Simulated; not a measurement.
# Single-point calculation of Sn$_{32}$NO$_{32}$ (part 1 of 2)

Sn$_{32}$NO$_{32}$ (defect cell, 65 atoms in the cell), computed with DFT PBE, scalar-relativistic, plane waves, PAW, spin-polarised.

The structure derives from a Materials Project entry.

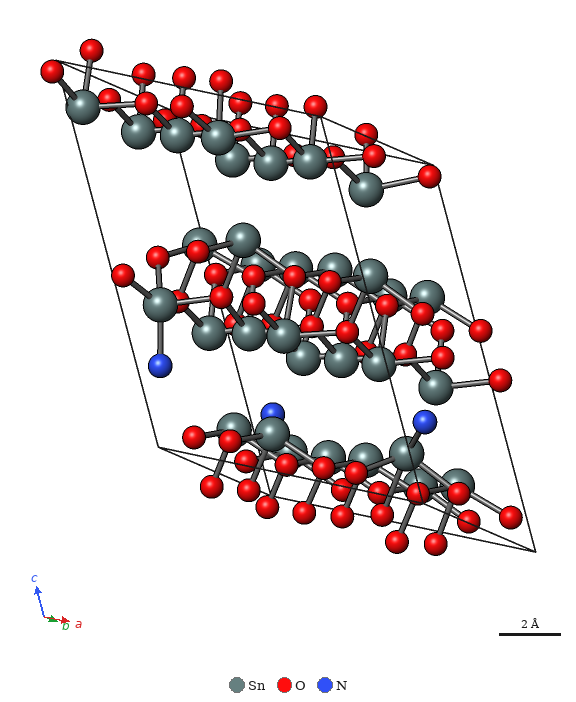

*The structure (ball-and-stick view of the cell of the calculation, seen at an oblique angle; bonded neighbours outside the cell are drawn too).*

Near neighbours in the crystal (not all of them lie inside the picture): Sn has 1 N at 2.01 to 2.26 Å and 3 O at 2.04 to 2.42 Å; Sn has 3 O at 2.09 to 2.22 Å; O has 3 Sn at 2.04 to 2.42 Å; N has 3 Sn at 2.01 to 2.26 Å.

## Input file
```yaml
crystal:
  lattice:
    - [-6.71001, 0.0, -8.44394]
    - [-6.71001, 0.0, 8.44394]
    - [6.71001, 11.348208, 0.0]
  atoms:
    - { symbol: Sn, position: [0.9290531262, 0.1447228022, 0.1361981789], spin: 0.2 }
    - { symbol: Sn, position: [0.9525091561, 0.7082695097, 0.6142428541] }
    - { symbol: Sn, position: [0.402055439, 0.1702791347, 0.1137781218] }
    - { symbol: Sn, position: [0.947996312, 0.2068483748, 0.6055525433] }
    - { symbol: Sn, position: [0.7109298867, 0.45890035, 0.6183852211] }
    - { symbol: Sn, position: [0.4547583987, 0.7099843878, 0.6163209314] }
    - { symbol: Sn, position: [0.8906955706, 0.6638313323, 0.1126401524] }
    - { symbol: Sn, position: [0.6426648428, 0.9129624054, 0.1078875947] }
    - { symbol: Sn, position: [0.4755126957, 0.2097754772, 0.6302096305] }
    - { symbol: Sn, position: [0.1975431584, 0.4571112225, 0.6085352584] }
    - { symbol: Sn, position: [0.65152457, 0.4124705004, 0.1125571421] }
    - { symbol: Sn, position: [0.4027861788, 0.6669963284, 0.1149368889] }
    - { symbol: Sn, position: [0.1559152732, 0.9172257236, 0.1252151631], spin: 0.07 }
    - { symbol: Sn, position: [0.703774841, 0.9575242348, 0.6136835259] }
    - { symbol: Sn, position: [0.154591705, 0.4175350019, 0.1191965113] }
    - { symbol: Sn, position: [0.211135051, 0.9567916397, 0.6216263241] }
    - { symbol: Sn, position: [0.1243572238, 0.0876843004, 0.3969285679], spin: 0.2 }
    - { symbol: Sn, position: [0.0349283953, 0.5531291604, 0.889883126] }
    - { symbol: Sn, position: [0.5836089871, 0.0946993095, 0.3840153918] }
    - { symbol: Sn, position: [0.0377489636, 0.0535605052, 0.891114016] }
    - { symbol: Sn, position: [0.7935858306, 0.2931277065, 0.8899727529] }
    - { symbol: Sn, position: [0.5338463828, 0.5474365541, 0.8807439698] }
    - { symbol: Sn, position: [0.0873844734, 0.5958000299, 0.3824638306] }
    - { symbol: Sn, position: [0.8380400405, 0.8430093421, 0.3818249329] }
    - { symbol: Sn, position: [0.5480379607, 0.0516691007, 0.8862215797] }
    - { symbol: Sn, position: [0.2856767648, 0.3039115426, 0.8853013605] }
    - { symbol: Sn, position: [0.8347906374, 0.342691148, 0.3788859757] }
    - { symbol: Sn, position: [0.5894246452, 0.5915376654, 0.3844157539] }
    - { symbol: Sn, position: [0.3393554026, 0.8418172499, 0.385285138] }
    - { symbol: Sn, position: [0.7883818781, 0.7944769779, 0.8803273945] }
    - { symbol: Sn, position: [0.3455918873, 0.3482591372, 0.3875241553], spin: 0.2 }
    - { symbol: Sn, position: [0.2811900721, 0.8050289461, 0.8849338626] }
    - { symbol: O, position: [0.0613009558, 0.4300888639, 0.4396304841] }
    - { symbol: O, position: [0.0153122422, 0.8955356975, 0.9600506321] }
    - { symbol: O, position: [0.5711175657, 0.4309770963, 0.4497049481] }
    - { symbol: O, position: [0.0172381617, 0.387376298, 0.9490981436] }
    - { symbol: O, position: [0.7569294346, 0.6276262811, 0.938597752] }
    - { symbol: O, position: [0.5024321911, 0.8823283782, 0.9390382216] }
    - { symbol: O, position: [0.0693961038, 0.9277488275, 0.4447904013] }
    - { symbol: O, position: [0.807794398, 0.1768333376, 0.4373994287] }
    - { symbol: O, position: [0.5093097868, 0.3848904723, 0.9433438744] }
    - { symbol: O, position: [0.2580181985, 0.6422795961, 0.9487289332] }
    - { symbol: O, position: [0.8149805076, 0.6807634587, 0.4435818345] }
    - { symbol: O, position: [0.5626167208, 0.9285480465, 0.4434452253] }
    - { symbol: O, position: [0.3359903059, 0.1887137349, 0.4605643251], spin: 0.2 }
    - { symbol: O, position: [0.7702905002, 0.1353705986, 0.9539177904] }
    - { symbol: O, position: [0.3140146482, 0.6793063715, 0.445849139] }
    - { symbol: O, position: [0.2606445282, 0.138739558, 0.9438722876] }
    - { symbol: O, position: [0.7945305578, 0.9247962012, 0.0394614739], spin: 0.2 }
    - { symbol: O, position: [0.8716475306, 0.4837330959, 0.5530689661] }
    - { symbol: O, position: [0.3148366364, 0.9480465125, 0.0545656347], spin: 0.08 }
    - { symbol: O, position: [0.86778016, 0.9840045829, 0.5509376155] }
    - { symbol: O, position: [0.6314707799, 0.2332610917, 0.5611792376] }
    - { symbol: O, position: [0.3681716825, 0.4866931823, 0.5564075439] }
    - { symbol: O, position: [0.8147665702, 0.4389161627, 0.0532983604] }
    - { symbol: O, position: [0.5616719108, 0.6874499798, 0.04994843] }
    - { symbol: O, position: [0.3718935656, 0.9842348092, 0.5574655704] }
    - { symbol: O, position: [0.1082099515, 0.2270862442, 0.5343238345] }
    - { symbol: O, position: [0.5640551313, 0.1887646793, 0.0516100454] }
    - { symbol: O, position: [0.317626419, 0.443123569, 0.0562087508] }
    - { symbol: O, position: [0.0596444564, 0.6928095214, 0.0591160049] }
    - { symbol: O, position: [0.6180408673, 0.7336763197, 0.5532387867] }
    - { symbol: O, position: [0.0752829318, 0.1954878229, 0.0606421624] }
    - { symbol: O, position: [0.1202486652, 0.734178781, 0.5558944675] }
    - { symbol: "N", position: [0.0726372483, 0.0530471022, 0.2274527522], spin: 0.19 }
magnetization:
  spin_polarized: true
basis:
  ecutwfc: 420
  fft_grid_basis: typed
kpoints:
  mp_grid: { grid: [1, 1, 1] }
hamiltonian:
  xc: pbe
  pseudopotentials: { kind: paw }
scf:
  occupations: { method: gaussian, width: 0.05 }
output:
  forces: true
  stress: false
  eigenvalues: true
  bader: true
  write_density: true
  volumetric_format: npy
  populations: true
```

Run as:
```bash
dft run input.yaml --threads 8 --pin off --max-ram 16384MiB --backend cpu --events-out ev --progress --plain --runs-dir out
```

## The program's output
```
Engine: dft, aarch64-unknown-linux-gnu
Pseudopotentials: kind: paw
Pseudopotential: Sn, paw, valence charge 14, recommended cutoff 420 eV (normal), Sn.paw
Pseudopotential: O, paw, valence charge 6, recommended cutoff 420 eV (normal), O.paw
Pseudopotential: N, paw, valence charge 5, recommended cutoff 420 eV (normal), N.paw
Functional definition: PBE
  parameter kappa = 0.804
  parameter beta = 0.06672455060314922
  exchange = pbe_x(kappa = kappa, mu = beta*pi^2/3)
  correlation = pbe_c(beta = beta)
Crystal: 65 atoms, lattice volume = 1285.954 Å³
Basis set: ecut = 420 eV, 25067 PW (Γ), exchange–correlation on 150×150×180 points (8 copies of the dense FFT grid, shifted against one another)
Bands: 389, of which v1, the nominal top of the filled ones, is band 323 counted from 1 (322 counted from 0)
Symmetry: 1 space group operations
Space group: P1 (ITA 1), of the structure as read, at distance tolerance 1.1e-4 Å
Magnetic group: BNS 1.1 (UNI 1), of the structure as read, at distance tolerance 1.1e-4 Å
k-points: 1
Non-local potential: Sn, projectors of the file, l = 0: 2, l = 1: 2, l = 2: 2, l = 3: 2
Non-local potential: O, projectors of the file, l = 0: 2, l = 1: 2, l = 2: 1
Non-local potential: N, projectors of the file, l = 0: 2, l = 1: 2, l = 2: 1
PAW form: soft (Blöchl's): semilocal exchange-correlation on the pseudo side does not see the compensation charge
PAW one-centre angular grid: Sn, 590 points (default); XC on 64 Gauss nodes
PAW one-centre angular grid: O, 110 points (default); XC on 64 Gauss nodes
PAW one-centre angular grid: N, 110 points (default); XC on 64 Gauss nodes
Initial density: superposition of atomic densities (chi_scale 0.1, normalization cell, long waves kept (reshape's long-wave potential 0.31 eV rms))
Starting moments: Σ|m| = 1.34 μB on 8 of 65 sites
Initial wavefunctions: pseudopotential atomic-orbital guess
Functional: x = pbe(κ = 0.804, μ = 0.2195149727645171), c = pbe(β = 0.06672455060314922)
SCF iter   1: F=—  HF=-211324.174836 eV  |F-HF|=—  |Δ(HF+E_count)|=         —  Δρ=2.78e-2 (↑2.66e-2 ↓2.78e-2)  dr2=5.34e1  dr2_m=1.45e-1  M=0.522 μB ∫|m|=0.640 μB  β_m=0.30  ethr=3.10e-3  ⟨swp⟩=6.0  Hψ=2942  notcnv=0
preconditioner: auto → Resta (q_TF=auto, 2.432 Å⁻¹)  ε∞=3.1  [insulator: Δε(μ)=0.050 eV  Ē_g=18.029 eV  σ=0.050 eV  W_gap=0.52  n_scr=318 (ndim 8)  ℏωp=26.3 eV  f_vac=0.002  D(μ)=17.54/eV (n_scr^D=86)  ε∞_Penn≈3.1]
spin=Collinear: Resta preconditioning applied to the charge; magnetization (m = ρ↑ − ρ↓) channel mixes plain (no charge-response kernel on spin).
SCF iter   2: F=—  HF=-211314.806542 eV  |F-HF|=—  |Δ(HF+E_count)|=    9.37e0  Δρ=1.58e-2 (↑1.51e-2 ↓1.58e-2)  dr2=1.51e1  dr2_m=8.90e-2  M=0.790 μB ∫|m|=0.889 μB  β_m=0.30  ethr=3.10e-3  ⟨swp⟩=3.0  Hψ=1186  notcnv=0  defer=118
SCF iter   3: F=—  HF=-211311.749864 eV  |F-HF|=—  |Δ(HF+E_count)|=    3.06e0  Δρ=8.58e-3 (↑7.97e-3 ↓8.58e-3)  dr2=3.46e0  dr2_m=5.81e-2  M=0.941 μB ∫|m|=1.036 μB  β_m=0.30  ethr=2.34e-3  ⟨swp⟩=3.0  Hψ=1555  notcnv=0  defer=118
SCF iter   4: F=—  HF=-211311.200492 eV  |F-HF|=—  |Δ(HF+E_count)|=   5.49e-1  Δρ=3.43e-3 (↑3.43e-3 ↓3.40e-3)  dr2=3.49e-1  dr2_m=3.53e-2  M=0.987 μB ∫|m|=1.089 μB  β_m=0.30  ethr=5.37e-4  ⟨swp⟩=3.5  Hψ=1828  notcnv=0  defer=118
SCF iter   5: F=—  HF=-211311.226702 eV  |F-HF|=—  |Δ(HF+E_count)|=   2.62e-2  Δρ=1.97e-3 (↑1.91e-3 ↓1.97e-3)  dr2=9.08e-2  dr2_m=2.10e-2  M=0.998 μB ∫|m|=1.106 μB  β_m=0.30  ethr=5.41e-5  ⟨swp⟩=2.0  Hψ=936  notcnv=0  defer=118
SCF iter   6: F=—  HF=-211311.256039 eV  |F-HF|=—  |Δ(HF+E_count)|=   2.93e-2  Δρ=1.23e-3 (↑1.23e-3 ↓1.08e-3)  dr2=8.58e-3  dr2_m=1.22e-2  M=1.000 μB ∫|m|=1.115 μB  β_m=0.30  ethr=1.41e-5  ⟨swp⟩=2.0  Hψ=1453  notcnv=0  defer=118
SCF iter   7: F=—  HF=-211311.265661 eV  |F-HF|=—  |Δ(HF+E_count)|=   9.62e-3  Δρ=8.34e-4 (↑8.34e-4 ↓8.20e-4)  dr2=2.50e-3  dr2_m=7.02e-3  M=1.000 μB ∫|m|=1.121 μB  β_m=0.30  ethr=1.33e-6  ⟨swp⟩=2.0  Hψ=922  notcnv=0  defer=118
Mixer restart at iter 7: flushing history
spin-set hold released at iteration 7 (site moments contracting): the magnetisation degrees of freedom join the quasi-Newton model from the next iteration; the mixer history was flushed
SCF iter   8: F=—  HF=-211311.268868 eV  |F-HF|=—  |Δ(HF+E_count)|=   3.21e-3  Δρ=6.41e-4 (↑6.41e-4 ↓6.08e-4)  dr2=1.21e-3  dr2_m=4.07e-3  M=1.000 μB ∫|m|=1.126 μB  β_m=0.65  ethr=3.87e-7  ⟨swp⟩=2.5  Hψ=1218  notcnv=0  defer=118
SCF iter   9: F=—  HF=-211311.274530 eV  |F-HF|=—  |Δ(HF+E_count)|=   5.66e-3  Δρ=2.41e-4 (↑1.57e-4 ↓2.41e-4)  dr2=2.46e-3  dr2_m=1.19e-4  M=1.000 μB ∫|m|=1.143 μB  β_m=0.54  ethr=1.87e-7  ⟨swp⟩=3.0  Hψ=1536  notcnv=0  defer=118
SCF iter  10: F=—  HF=-211311.274317 eV  |F-HF|=—  |Δ(HF+E_count)|=   2.14e-4  Δρ=6.00e-5 (↑6.00e-5 ↓4.96e-5)  dr2=5.30e-5  dr2_m=2.62e-5  M=1.000 μB ∫|m|=1.146 μB  β_m=0.65  ethr=1.87e-7  ⟨swp⟩=2.5  Hψ=1052  notcnv=0  defer=118
SCF iter  11: F=—  HF=-211311.275153 eV  |F-HF|=—  |Δ(HF+E_count)|=   8.36e-4  Δρ=2.11e-5 (↑2.11e-5 ↓2.05e-5)  dr2=1.25e-5  dr2_m=2.61e-6  M=1.000 μB ∫|m|=1.148 μB  β_m=0.74  ethr=8.21e-9  ⟨swp⟩=2.0  Hψ=1305  notcnv=0  defer=118
SCF iter  12: F=—  HF=-211311.275161 eV  |F-HF|=—  |Δ(HF+E_count)|=   7.73e-6  Δρ=1.54e-5 (↑1.48e-5 ↓1.54e-5)  dr2=1.12e-5  dr2_m=2.45e-7  M=1.000 μB ∫|m|=1.149 μB  β_m=0.62  ethr=1.94e-9  ⟨swp⟩=2.0  Hψ=1304  notcnv=0  defer=118
SCF iter  13: F=—  HF=-211311.275160 eV  |F-HF|=—  |Δ(HF+E_count)|=   1.08e-6  Δρ=2.75e-6 (↑2.47e-6 ↓2.75e-6)  dr2=1.79e-7  dr2_m=4.65e-8  M=1.000 μB ∫|m|=1.149 μB  β_m=0.77  ethr=1.73e-9  ⟨swp⟩=2.0  Hψ=982  notcnv=0  defer=118
SCF iter  14: F=—  HF=-211311.275160 eV  |F-HF|=—  |Δ(HF+E_count)|=   2.05e-7  Δρ=2.01e-6 (↑1.95e-6 ↓2.01e-6)  dr2=2.02e-7  dr2_m=5.23e-9  M=1.000 μB ∫|m|=1.149 μB  β_m=0.67  ethr=1.55e-11  ⟨swp⟩=13.5  Hψ=4707  notcnv=0
SCF iter  15: F=—  HF=-211311.275160 eV  |F-HF|=—  |Δ(HF+E_count)|=   6.61e-9  Δρ=6.37e-7 (↑6.22e-7 ↓6.37e-7)  dr2=1.85e-8  dr2_m=9.97e-10  M=1.000 μB ∫|m|=1.149 μB  β_m=0.63  ethr=1.55e-11  ⟨swp⟩=2.0  Hψ=1930  notcnv=0
SCF iter  16: F=-211311.275160 eV  HF=-211311.275160 eV  |F-HF|=1.11e-9  |Δ(HF+E_count)|=   4.28e-9  Δρ=1.97e-7 (↑1.93e-7 ↓1.97e-7)  dr2=1.63e-9  dr2_m=1.59e-10  M=1.000 μB ∫|m|=1.149 μB  ethr=2.87e-12  ⟨swp⟩=2.5  Hψ=1465  notcnv=0
SCF 1 converged in 16 iterations: F = -211311.275160 eV  dr2 = 1.63e-9
  greatest PAW one-centre occupation: 0.993 electrons in one spin orbital (limit 2), on the Sn atom at site 12 (counted from 0), in its partial waves of l = 2
```

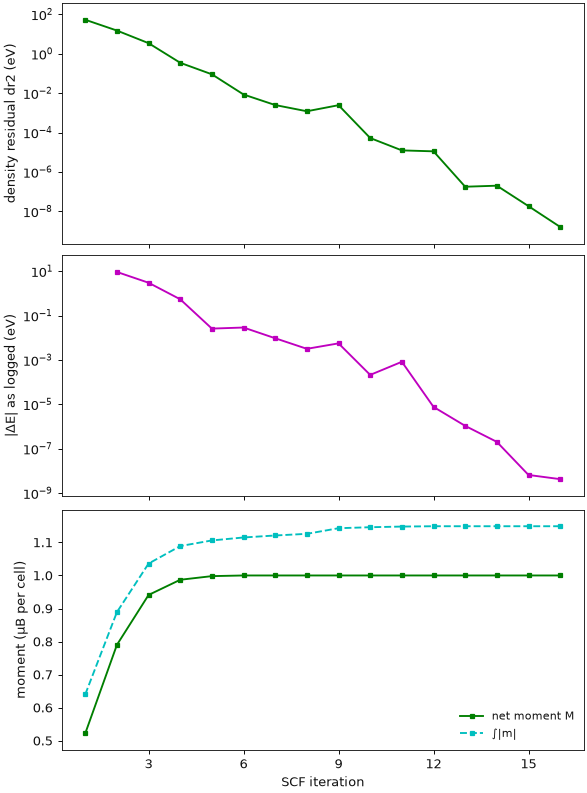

*Convergence of the self-consistent field: density residual dr2, size of the energy change and magnetic moment against the SCF iteration.*

The residual comes down, with one marked jump up, by a factor of about 2, at step 9. The net moment goes from 0.5 to 1.0 μB per cell.

```
SCF converged after 16 iterations
Magnetization: 1.0000 μB (323.0000 up, 322.0000 down)
Absolute magnetization: 1.1327 μB (∫|ρ↑−ρ↓|, with the PAW one-centre terms)
Spin contamination: 0.0029 ħ² per cell (⟨S²⟩ above its minimum at these occupations)
Per-site moments (μB) at R_I (Å): [(0.020593844852578, 0.8957528471683842), (4.8192809320583114e-5, 0.8861845653511878), (0.0013252705813412682, 0.8818851911441195), (0.00019282387830990574, 0.8757467024325407), (0.0001761580944469798, 0.8805586951187705), (0.00016963777217657614, 0.885318101055093), (0.0004981239480029207, 0.882816652599263), (0.0006355255311721923, 0.86792814995011), (-0.00014150042725758516, 0.8890003040994543), (0.00044062943871800664, 0.8775653691369649), (7.402837698733563e-5, 0.8824833460954675), (0.00011547693286960546, 0.8833368599331822), (0.06759120676916613, 0.8771478087256728), (0.00038554626434770395, 0.8871358176821628), (0.0013975948041896706, 0.8794762096112215), (-8.477648585553743e-5, 0.8806264355022794), (0.004682602177169987, 0.8281644567726577), (0.0016656542199994856, 0.8862517498977812), (0.0028594101692597227, 0.8878327183040532), (0.0003676945951948457, 0.8733543704611898), (0.0004100589407822881, 0.8768136288759242), (-7.662369624120366e-5, 0.8832239628956273), (8.168669828133323e-5, 0.8848679547369506), (4.907765414526735e-5, 0.8814087836440678), (0.00039642143427855115, 0.8764790019288177), (-1.307632684353545e-5, 0.8829772176191227), (0.0023179790292814023, 0.8905279559551573), (0.0001302832273718465, 0.8837013021520196), (0.007766063774489107, 0.8839817613270522), (0.0012147268633281025, 0.8636617587063977), (-0.00013892542920022178, 0.8878679860457008), (0.0023752069552543807, 0.8793568036439133), (0.0006573949119200891, 0.8775653691369649), (0.016855153151424863, 0.8771478087256728), (0.0006716010518051598, 0.8805586951187705), (0.008012795065570035, 0.8794762096112215), (0.005245368216606832, 0.882816652599263), (0.008753373233824354, 0.8777835527358302), (0.002603686700070121, 0.8442929099621368), (0.00370533772919746, 0.8757467024325407), (-0.00015960359977627012, 0.8868408232651559), (0.005989907770379789, 0.8833368599331822), (0.0008955863263945403, 0.8861845653511878), (0.005158867057806364, 0.8866448626673505), (-0.0019076820004522259, 0.8439509181778995), (0.02850960343709271, 0.8764790019288177), (0.010194410004992485, 0.8839817613270522), (0.005224885887808734, 0.8826733306037928), (0.0038425906163964524, 0.8636617587063977), (0.0051166756746424, 0.8884786562182122), (0.07760427022524644, 0.8809370788758492), (-4.3878530334920214e-5, 0.8814087836440678), (0.0020432823266606807, 0.8878327183040532), (0.0015009214913540004, 0.8854789210646691), (-1.251396692722771e-5, 0.8792124274728051), (0.0019312906875040233, 0.8832239628956273), (0.004057717223665923, 0.8909244387240456), (0.007539420939969259, 0.8418662000144954), (0.00013535597083054384, 0.8822734640734559), (0.0017264553843827372, 0.8829772176191227), (0.04873335984192936, 0.8859262798801681), (3.261417887248453e-5, 0.8837013021520196), (0.005480001372827931, 0.8733543704611898), (0.001695686397254466, 0.8806264355022794), (0.1926310191871056, 0.8281644567726577)]
Free energy (F): -211311.275160 eV
Harris-Foulkes:  -211311.275160 eV  (|F-HF|=1.11e-9)
Internal energy: -211311.275160 eV  (E = F + TS)
E sigma→0 (E₀):  -211311.275160 eV
Entropy (-TS):   -0.000000 eV (-0.000 meV/atom)
Fermi energy:    8.132401 eV
--- Per-component energies (eV) ---
  E_band       = -4050.708046
  E_kinetic    = 11665.663435
  E_local      = -48681.984869  (includes V_loc(G=0)·N_el)
  E_nonlocal   = 557.957309
  E_hartree    = 25533.597871
  E_xc         = -14649.090705
  E_vxc        = -6139.641653  (∫ρ·V_xc dr)
  E_paw        = -137543.074307  (= ΣΔE_a)
  E_vpaw       = -12519.975494  (= ΣTr[D̂ρ^β])
  E_aug_tail   = 0.077164  (compensation charges beyond the density's cutoff)
  E_ewald      = -48194.421058
  E_smearing   = -0.000000  (= −TS)
  E_closure    = -0.000000  (closes the sum)
  Σ components = -211311.275160   (vs F -211311.275160, Δ=0.00e0)
```

Run time: the run behind this (65 atoms in its input) took 3 min of wall time on 8 threads of Arm Neoverse N1, with a peak memory of 2.9 GiB. The host was shared, so the time is rough. The program was a development build.
